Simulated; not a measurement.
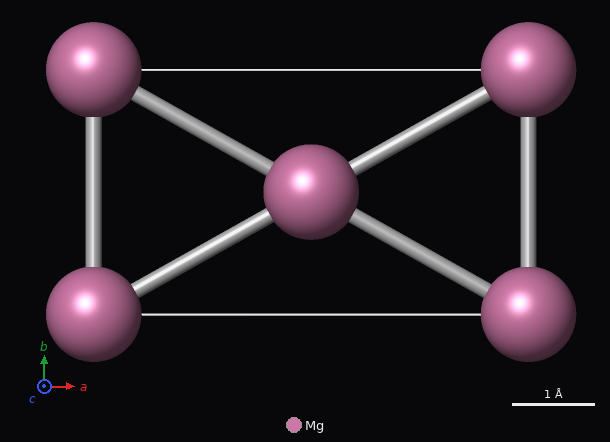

The crystal in a ball-and-stick representation, seen along the c axis. Thin lines show the conventional unit cell, with boundary atoms drawn in all their periodic places.

The box has a = 5.34 Å, b = 3.00 Å, c = 3.09 Å, α = 90.00°, β = 91.26°, γ = 90.00°.

Sticks join Mg–Mg up to 3.36 Å (cut-off distances).

The composition is Mg.

Question: Which of the Bravais lattices applies?

Answer: Base-centred monoclinic.

Question: Describe the connectivity.

Answer: The bonds build a three-dimensional framework.

The initial geometry was a structure listed in the Materials Project. The cell was then strained or its atoms displaced on purpose. It was run through an electronic-structure code as a DFT input.

Cost: the PBEsol single point behind this needed 17 s (wall time) on one thread (processor not recorded). The program was a development build.
